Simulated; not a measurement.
# Run report: Sr₄Ti₃O₁₀, band-structure calculation

System: Sr₄Ti₃O₁₀ (I4/mmm, 17 atoms in the cell).
Method: DFT PBEsol, scalar-relativistic, plane waves, PAW, no spin polarisation.

The structure derives from a Materials Project entry.

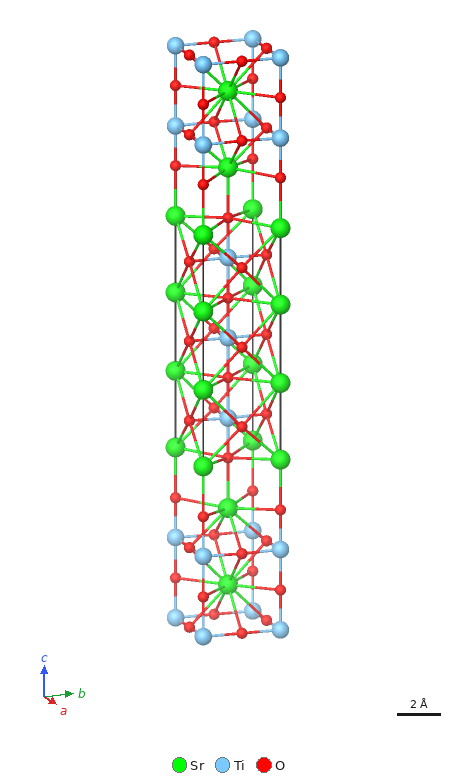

*The input geometry (ball-and-stick view of the cell 2 times as large as that of the calculation, set on its symmetry axes, seen slightly off an axis).*

**The input**
```yaml
crystal:
  lattice:
    - [-1.9442730295, 1.9442730295, 13.9910287076]
    - [1.9442730295, -1.9442730295, 13.9910287076]
    - [1.9442730295, 1.9442730295, -13.9910287076]
  atoms:
    - { symbol: Sr, position: [0.5685095479, 0.5685095479, 0.0] }
    - { symbol: Sr, position: [0.4314904521, 0.4314904521, 0.0] }
    - { symbol: Sr, position: [0.2976647094, 0.2976647094, 0.0] }
    - { symbol: Sr, position: [0.7023352906, 0.7023352906, 0.0] }
    - { symbol: Ti, position: [0.0, 0.0, 0.0] }
    - { symbol: Ti, position: [0.8596076873, 0.8596076873, 0.0] }
    - { symbol: Ti, position: [0.1403923127, 0.1403923127, 0.0] }
    - { symbol: O, position: [0.6390663759, 0.1390663759, 0.5] }
    - { symbol: O, position: [0.7902792778, 0.7902792778, 0.0] }
    - { symbol: O, position: [0.2097207222, 0.2097207222, 0.0] }
    - { symbol: O, position: [0.0, 0.5, 0.5] }
    - { symbol: O, position: [0.5, 0.0, 0.5] }
    - { symbol: O, position: [0.0695711955, 0.0695711955, 0.0] }
    - { symbol: O, position: [0.9304288045, 0.9304288045, 0.0] }
    - { symbol: O, position: [0.1390663759, 0.6390663759, 0.5] }
    - { symbol: O, position: [0.8609336241, 0.3609336241, 0.5] }
    - { symbol: O, position: [0.3609336241, 0.8609336241, 0.5] }
basis:
  ecutwfc: 420
kpoints:
  mp_grid: { grid: [10, 10, 10] }
  band_path:
    path:
      - [[0.0, 0.0, 0.0], [0.0, 0.0, 0.5], [0.25, 0.25, 0.25], [0.0, 0.5, 0.0], [0.0, 0.0, 0.0], [0.5, 0.5, -0.5], [0.25482787, 0.74517213, -0.25482787]]
      - [[-0.25482787, 0.25482787, 0.25482787], [0.0, 0.0, 0.0]]
      - [[0.0, 0.0, 0.5], [-0.00965573, 0.00965573, 0.5]]
      - [[0.5, 0.5, -0.00965573], [0.5, 0.5, -0.5]]
    npoints: 10
hamiltonian:
  xc: pbesol
scf:
  occupations: { method: gaussian, width: 0.02 }
  n_extra_bands: 42
output:
  forces: true
  stress: true
  eigenvalues: true
  populations: true
  dos: { projected: true, de: 0.02, nscf_kmesh: { grid: [15, 15, 15] } }
  bader: false
  write_density: true
  write_potential: true
  elf: true
  volumetric_format: npy
```

Hardware: 4 threads of Arm Neoverse N1, 98 GiB of memory available, shared host.

Launch command:
```bash
dft run input.yaml --threads 4 --pin off --max-ram 10240MiB --backend cpu --events-out ev --progress --plain --runs-dir out
```

**Log**
```
basis.fft_grid_basis auto: the FFT boxes are laid along the combinations [[1, -1, 0], [0, 1, 0], [1, 0, 1]] of the cell's own vectors, 5.499, 14.259 and 3.889 Å long. The dense box has 40×96×27 points. Along the cell's own vectors, as sized, it would have 96×96×96, 8.53 times as many. Of the 16 symmetry operations that the crystal satisfies within crystal.symmetry.tolerance (time reversal apart; of a slab, those that keep its plane) the dense box along the cell's own vectors carries 16, and the one as laid loses 14 of those. basis.fft_grid_basis: typed keeps the cell's own vectors: state it where this run's energies or levels are differenced outside the engine with another run's, or held beside a run that keeps those vectors. Those combinations have planes normal to reciprocal vector 3, as the cell's own vectors have. Each planar average written beside output.write_density, output.write_potential has a row for each plane of the box: 27. The volumetric files lie along those combinations, not along the cell's own vectors: a cube or XSF file states them, and fields.json those of NumPy files.
scf.n_extra_bands = 42 over 68 filled bands (N_el = 136.0): the run solves 110 bands
Engine: dft, aarch64-unknown-linux-gnu
Pseudopotentials: kind: paw
Pseudopotential: Sr, paw, valence charge 10, recommended cutoff 420 eV (normal), Sr.paw
Pseudopotential: Ti, paw, valence charge 12, recommended cutoff 420 eV (normal), Ti.paw
Pseudopotential: O, paw, valence charge 6, recommended cutoff 420 eV (normal), O.paw
Functional definition: PBEsol
  exchange = pbesol_x
  correlation = pbesol_c
Crystal: 17 atoms, lattice volume = 211.555 Å³
Basis set: ecut = 420 eV, 4163 PW (Γ), FFT grids on a1−a2, a2, a1+a3, exchange–correlation on 80×192×54 points (8 copies of the dense FFT grid, shifted against one another)
Bands: 110, of which v1, the nominal top of the filled ones, is band 68 counted from 1 (67 counted from 0)
Symmetry: 16 space group operations
Space group: I4/mmm (ITA 139), of the structure as read, at distance tolerance 6.0e-5 Å
k-points: 102 of 1000
Non-local potential: Sr, projectors of the file, l = 0: 3, l = 1: 2, l = 2: 2
Non-local potential: Ti, projectors of the file, l = 0: 3, l = 1: 2, l = 2: 3, l = 3: 1
Non-local potential: O, projectors of the file, l = 0: 2, l = 1: 2, l = 2: 1
PAW form: soft (Blöchl's): semilocal exchange-correlation on the pseudo side does not see the compensation charge
PAW frozen core: Sr, regenerated for the run's functional, and the local potential with it (the file was generated under x = pbe(κ = 0.804, μ = 0.2195149727645171), c = pbe(β = 0.06672455060314922))
PAW frozen core: Ti, regenerated for the run's functional, and the local potential with it (the file was generated under x = pbe(κ = 0.804, μ = 0.2195149727645171), c = pbe(β = 0.06672455060314922))
PAW frozen core: O, regenerated for the run's functional, and the local potential with it (the file was generated under x = pbe(κ = 0.804, μ = 0.2195149727645171), c = pbe(β = 0.06672455060314922))
PAW one-centre angular grid: Sr, 110 points (default); XC on 64 Gauss nodes
PAW one-centre angular grid: Ti, 590 points (default); XC on 64 Gauss nodes
PAW one-centre angular grid: O, 110 points (default); XC on 64 Gauss nodes
Initial density: superposition of atomic densities (neutral atoms: chi_scale 0, normalization atom), corrected by the library's trained network
Initial wavefunctions: pseudopotential atomic-orbital guess
Functional: x = pbesol(κ = 0.804, μ = 0.12345679012345678), c = pbesol(β = 0.046)
SCF iter   1: F=—  HF=-27028.217421 eV  |F-HF|=—  |Δ(HF+E_count)|=         —  Δρ=1.64e-2  dr2=4.97e-1  ethr=1.77e-3  ⟨swp⟩=6.6  Hψ=53038  notcnv=0  defer=1979
preconditioner: auto → Resta (q_TF=auto, 2.535 Å⁻¹)  ε∞=3.9  [insulator: Δε(μ)=1.704 eV  Ē_g=15.295 eV  σ=0.020 eV  W_gap=1.00  n_scr=62 (ndim 8)  ℏωp=26.0 eV  f_vac=0.012  D(μ)=0.00/eV (n_scr^D=0)  ε∞_Penn≈3.9]
SCF iter   2: F=—  HF=-27028.138815 eV  |F-HF|=—  |Δ(HF+E_count)|=   7.86e-2  Δρ=8.21e-3  dr2=1.41e-1  ethr=3.66e-4  ⟨swp⟩=2.0  Hψ=17131  notcnv=0  defer=3370
SCF iter   3: F=—  HF=-27028.112585 eV  |F-HF|=—  |Δ(HF+E_count)|=   2.62e-2  Δρ=1.79e-3  dr2=6.03e-3  ethr=1.03e-4  ⟨swp⟩=2.0  Hψ=11824  notcnv=0  defer=3370
SCF iter   4: F=—  HF=-27028.111569 eV  |F-HF|=—  |Δ(HF+E_count)|=   1.02e-3  Δρ=5.95e-4  dr2=4.63e-4  ethr=4.44e-6  ⟨swp⟩=2.0  Hψ=14503  notcnv=0  defer=3370
SCF iter   5: F=—  HF=-27028.111693 eV  |F-HF|=—  |Δ(HF+E_count)|=   1.24e-4  Δρ=3.52e-4  dr2=2.87e-4  ethr=3.40e-7  ⟨swp⟩=2.0  Hψ=14267  notcnv=0  defer=3370
SCF iter   6: F=—  HF=-27028.111635 eV  |F-HF|=—  |Δ(HF+E_count)|=   5.80e-5  Δρ=7.41e-5  dr2=1.70e-5  ethr=2.11e-7  ⟨swp⟩=2.0  Hψ=13190  notcnv=0  defer=3370
SCF iter   7: F=—  HF=-27028.112381 eV  |F-HF|=—  |Δ(HF+E_count)|=   7.46e-4  Δρ=3.46e-5  dr2=1.80e-6  ethr=1.25e-8  ⟨swp⟩=2.0  Hψ=13888  notcnv=0  defer=3370
SCF iter   8: F=—  HF=-27028.112383 eV  |F-HF|=—  |Δ(HF+E_count)|=   1.63e-6  Δρ=2.23e-5  dr2=1.02e-6  ethr=1.32e-9  ⟨swp⟩=2.0  Hψ=13151  notcnv=0  defer=3370
SCF iter   9: F=-27028.112383 eV  HF=-27028.112383 eV  |F-HF|=3.51e-8  |Δ(HF+E_count)|=   1.40e-7  Δρ=6.54e-6  dr2=8.57e-8  ethr=7.35e-11  ⟨swp⟩=16.2  Hψ=99081  notcnv=0
SCF 1 converged in 9 iterations: F = -27028.112383 eV  dr2 = 8.57e-8
  greatest PAW one-centre occupation: 0.999 electrons in one spin orbital (limit 2), on the Ti atom at site 4 (counted from 0), in its partial waves of l = 0
```

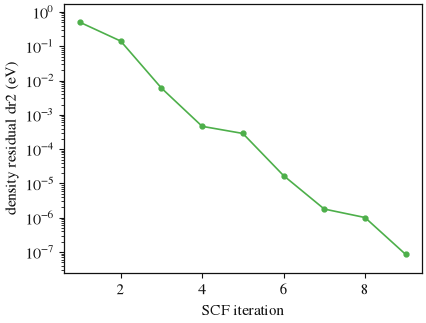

*Convergence of the self-consistent field: density residual dr2 against the SCF iteration.*

The residual falls at every step.

```
NSCF: frozen V_eff on 94 k-points
NSCF: frozen V_eff on 288 k-points
SCF converged after 9 iterations
Free energy (F): -27028.112383 eV
Harris-Foulkes:  -27028.112383 eV  (|F-HF|=3.51e-8)
Internal energy: -27028.112383 eV  (E = F + TS)
E sigma→0 (E₀):  -27028.112383 eV
Fermi energy:    10.531966 eV
--- Per-component energies (eV) ---
  E_band       = -684.242811
  E_kinetic    = 3561.642495
  E_local      = -9004.269675  (includes V_loc(G=0)·N_el)
  E_nonlocal   = 1306.416445
  E_hartree    = 3219.370810
  E_xc         = -1719.920708
  E_vxc        = -1965.170308  (∫ρ·V_xc dr)
  E_paw        = -15160.221268  (= ΣΔE_a)
  E_vpaw       = -1021.617659  (= ΣTr[D̂ρ^β])
  E_aug_tail   = 0.025029  (compensation charges beyond the density's cutoff)
  E_ewald      = -9232.463932
  E_core_change = 1.308422  (= ΣΔE_core)
  E_smearing   = -0.000000  (= −TS)
  E_closure    = -0.000000  (closes the sum)
  Σ components = -27028.112383   (vs F -27028.112383, Δ=0.00e0)
--- Forces (eV/Å), atoms counted from 1 ---
  atom   1  Sr    -0.00000000     0.00000000    -0.00016097
  atom   2  Sr     0.00000000     0.00000000     0.00016097
  atom   3  Sr     0.00000000    -0.00000000    -0.00039983
  atom   4  Sr    -0.00000000    -0.00000000     0.00039983
  atom   5  Ti    -0.00000000    -0.00000000     0.00000000
  atom   6  Ti    -0.00000000    -0.00000000     0.00122530
  atom   7  Ti     0.00000000     0.00000000    -0.00122530
  atom   8  O     -0.00000000    -0.00000000     0.00002389
  atom   9  O      0.00000000     0.00000000    -0.00132651
  atom  10  O     -0.00000000    -0.00000000     0.00132651
  atom  11  O     -0.00000000    -0.00000000    -0.00000000
  atom  12  O     -0.00000000     0.00000000    -0.00000000
  atom  13  O     -0.00000000     0.00000000     0.00036543
  atom  14  O     -0.00000000     0.00000000    -0.00036543
  atom  15  O      0.00000000     0.00000000     0.00002389
  atom  16  O     -0.00000000     0.00000000    -0.00002389
  atom  17  O      0.00000000     0.00000000    -0.00002389
  max |Σ_I F_I| component: 6.51e-19 eV/Å
--- Stress (GPa, compression-positive) ---
       -0.004726      -0.000000       0.000000
       -0.000000      -0.004726      -0.000000
        0.000000      -0.000000      -0.002512
  P = ⅓ Tr σ = -0.0040 GPa (-0.040 kbar)
--- Band table (eV; the first three rows and the last of 102) ---
  k-point 0: bands = ["-46.4173", "-46.4173", "-46.3370", "-22.9327", "-22.9284", "-22.8741", "-22.8613", "-22.8342", "-22.8342", "-22.8342", "-22.8342", "-22.7356", "-22.7356", "-22.7147", "-22.7135", "-22.6891", "-8.0403", "-8.0225", "-7.7587", "-6.8771", "-6.8761", "-6.7293", "-6.6894", "-6.3833", "-6.3813", "-6.1662", "-4.9571", "-4.9571", "-4.8815", "-4.8815", "-4.8415", "-4.8415", "-4.8145", "-4.8145", "-4.8111", "-4.5912", "-4.3271", "-4.2612", "5.7059", "6.4482", "6.6548", "6.6548", "6.6719", "6.6719", "6.8170", "6.8170", "6.8554", "7.0463", "7.5867", "7.6157", "7.6157", "7.6590", "7.7878", "7.9799", "7.9799", "8.0927", "8.1260", "8.1260", "8.1940", "8.4773", "8.4773", "8.9152", "8.9152", "9.0070", "9.0070", "9.2914", "9.2914", "9.2949", "11.4629", "11.4854", "11.6593", "11.8694", "11.8694", "12.6802", "12.6802", "13.2088", "13.2088", "14.0546", "14.0860", "14.1996", "14.2163", "14.2938", "14.6408", "15.1917", "15.3074", "15.3698", "15.8546", "16.0451", "16.4707", "16.5237", "16.6036", "17.1248", "17.4781", "17.5047", "17.5209", "17.5209", "17.8159", "18.0051", "18.0739", "18.3781", "18.4050", "18.4050", "18.7377", "18.7377", "19.6136", "19.6136", "21.0074", "22.2631", "24.6365", "24.7511"]
  k-point 1: bands = ["-46.4170", "-46.4170", "-46.3368", "-22.9226", "-22.9208", "-22.8994", "-22.8887", "-22.8414", "-22.8414", "-22.8148", "-22.8093", "-22.7428", "-22.7397", "-22.7150", "-22.7127", "-22.6969", "-7.9497", "-7.9351", "-7.7117", "-6.8780", "-6.8755", "-6.7643", "-6.6802", "-6.4555", "-6.4473", "-6.2648", "-4.9555", "-4.8801", "-4.8626", "-4.8519", "-4.8181", "-4.8159", "-4.8063", "-4.7562", "-4.7106", "-4.5253", "-4.3089", "-4.3019", "5.6771", "6.2312", "6.4212", "6.5448", "6.5653", "6.6150", "6.6229", "6.6385", "6.7883", "6.9807", "7.0429", "7.2852", "7.3081", "7.5650", "7.7179", "7.8596", "8.0401", "8.1579", "8.2529", "8.2540", "8.3787", "8.4314", "8.4707", "8.6006", "8.6486", "8.7370", "8.8422", "8.8723", "9.0450", "9.2666", "11.8806", "11.8926", "12.0204", "12.0414", "12.0599", "12.7022", "12.7371", "13.2147", "13.2399", "14.4596", "14.4854", "14.5638", "14.6766", "14.6792", "14.9526", "15.5299", "15.5673", "15.6226", "16.1422", "16.2943", "16.7288", "16.7357", "16.7453", "17.3364", "17.4316", "17.5358", "17.7267", "17.8402", "17.9841", "18.1516", "18.3058", "18.4255", "18.5868", "18.6467", "18.7335", "18.9934", "19.2186", "19.5105", "21.5247", "22.1672", "24.5108", "24.6053"]
  k-point 2: bands = ["-46.4163", "-46.4163", "-46.3361", "-22.9356", "-22.9224", "-22.8935", "-22.8820", "-22.8605", "-22.8604", "-22.8067", "-22.7859", "-22.7615", "-22.7428", "-22.7293", "-22.7170", "-22.7112", "-7.7521", "-7.6811", "-7.5543", "-6.8856", "-6.8740", "-6.7770", "-6.6485", "-6.5364", "-6.5293", "-6.3778", "-5.0034", "-4.8727", "-4.8629", "-4.8559", "-4.8280", "-4.7948", "-4.7366", "-4.5724", "-4.5606", "-4.4786", "-4.3624", "-4.2368", "5.5928", "5.7492", "5.8896", "6.1627", "6.2130", "6.3504", "6.4008", "6.4808", "6.5703", "6.6287", "6.6339", "6.8500", "6.9789", "7.0123", "7.1144", "7.2755", "7.3169", "7.5793", "8.0899", "8.2292", "8.3355", "8.4131", "8.5909", "8.6278", "8.6962", "8.7130", "8.7604", "8.9088", "8.9442", "9.0844", "12.4756", "12.4908", "12.6228", "12.6480", "12.8006", "12.8816", "12.9706", "13.3258", "13.3972", "14.8688", "15.3195", "15.5296", "15.6477", "15.6819", "15.7688", "15.9657", "16.3409", "16.4430", "16.7507", "16.8256", "16.9441", "17.2519", "17.2544", "17.4747", "17.7154", "17.7766", "17.9205", "18.0173", "18.2695", "18.5738", "18.5776", "18.6991", "18.8723", "18.9472", "19.1289", "19.3987", "19.5312", "19.6815", "21.9304", "22.4964", "23.7404", "24.2367"]
  k-point 101: bands = ["-46.4173", "-46.4173", "-46.3370", "-22.9424", "-22.9058", "-22.8955", "-22.8525", "-22.8342", "-22.8342", "-22.8342", "-22.8342", "-22.7356", "-22.7356", "-22.7198", "-22.7076", "-22.6901", "-8.0741", "-7.9753", "-7.7749", "-6.8772", "-6.8760", "-6.6894", "-6.6575", "-6.5666", "-6.2284", "-6.2021", "-4.9582", "-4.9582", "-4.8706", "-4.8706", "-4.8562", "-4.8562", "-4.8464", "-4.8096", "-4.8096", "-4.5300", "-4.3332", "-4.2838", "5.7596", "6.3678", "6.6573", "6.6573", "6.6711", "6.6711", "6.8169", "6.8169", "6.8909", "7.0183", "7.4634", "7.5921", "7.5921", "7.6014", "7.7625", "7.9438", "7.9438", "8.2057", "8.3262", "8.3262", "8.3450", "8.3450", "8.5744", "8.9220", "8.9220", "8.9896", "8.9896", "9.0047", "9.2796", "9.2796", "11.4672", "11.4806", "11.6599", "12.0077", "12.0077", "12.4671", "12.4671", "13.2982", "13.2982", "14.0333", "14.0877", "14.1910", "14.2453", "14.4092", "14.6436", "15.1432", "15.2412", "15.6566", "15.7855", "16.1013", "16.2288", "16.2346", "16.8115", "16.9573", "17.2744", "17.4657", "17.5423", "17.5423", "17.8748", "18.0139", "18.2649", "18.2649", "18.3916", "18.9185", "18.9185", "19.0384", "19.5482", "19.5482", "19.9432", "23.2597", "23.7055", "24.8764"]
--- Löwdin populations: 17 sites ---
  site symbol       q [e]
     0     Sr      8.2745
     1     Sr      8.2745
     2     Sr      8.2973
     3     Sr      8.2973
     4     Ti     10.8432
     5     Ti     10.8468
     6     Ti     10.8468
     7      O      6.8676
     8      O      7.0441
     9      O      7.0441
    10      O      6.8588
    11      O      6.8588
    12      O      6.8722
    13      O      6.8722
    14      O      6.8676
    15      O      6.8676
    16      O      6.8676
  spilling = 0.009552 (of n_electrons = 136.000000)
```

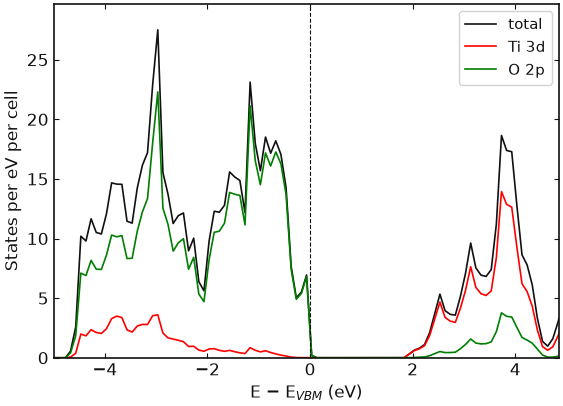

*Density of states (projected on Löwdin-orthogonalised atomic shells), with energies from the valence-band top.*

There is a gap of 1.86 eV on the k-point mesh.

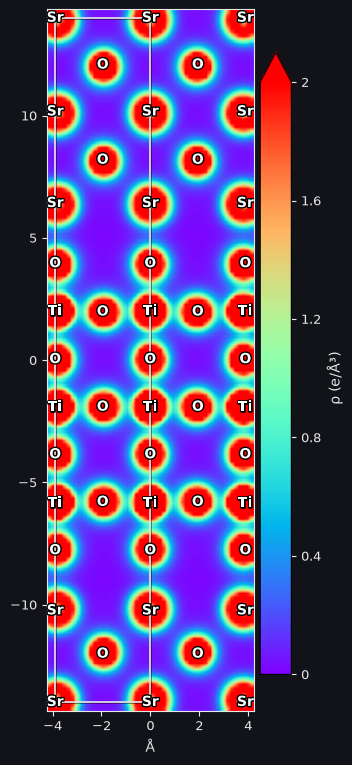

*Valence pseudo-density on the (100) plane of the conventional cell.*

Atoms in the plane: Sr, Ti and O. Ti–O (1.94 Å): the density is about 0.76 e/Å³ at the midpoint. Sr–O (2.46 Å): the density is about 0.29 e/Å³ at the midpoint. Ti–O (1.98 Å): ρ is about 0.67 e/Å³ halfway. Sr–O (2.63 Å): the density is about 0.2 e/Å³ at the midpoint. Sr–O (2.73 Å): the density is about 0.16 e/Å³ at the midpoint. Away from the nuclei the density in this plane falls to 0.02 e/Å³ at its lowest. The plotted fields are those of the smooth pseudo-waves, so they aren't physical inside the PAW spheres.

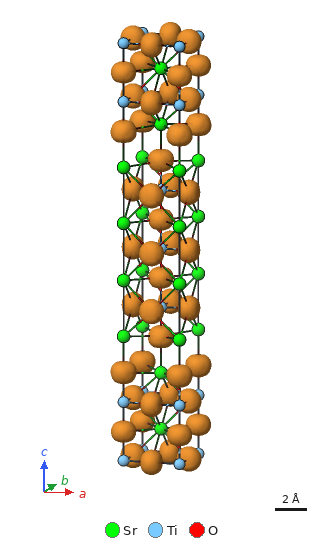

*Isosurface of the ELF at 0.75 (orange), seen slightly off an axis. Only the valence region is drawn (cores and ρ < 0.01 e/Å³ removed). Sticks mark near contacts. The outline is the cell set on symmetry axes.*

Along the contacts the grid gives the following. Ti–O (1.94 Å): the ELF is about 0.25 at the midpoint.

**Results in brief**

```json
{"quantity": "outcome", "value": "converged"}
{"quantity": "space group (tolerance 0.01 Å)", "value": "I4/mmm (139)"}
{"quantity": "electrons treated", "value": "136"}
{"quantity": "free energy", "value": "−27028.1124 eV"}
{"quantity": "Fermi energy", "value": "10.532 eV"}
{"quantity": "gap on the k-point mesh", "value": "1.86 eV"}
{"quantity": "gap on the band path", "value": "1.86 eV"}
{"quantity": "pressure", "value": "0.00 GPa"}
{"quantity": "largest force (length of the vector)", "value": "0.001 eV/Å"}
{"quantity": "wall time", "value": "7 min (CPU time 28 min)"}
{"quantity": "peak memory", "value": "3.7 GiB"}
```
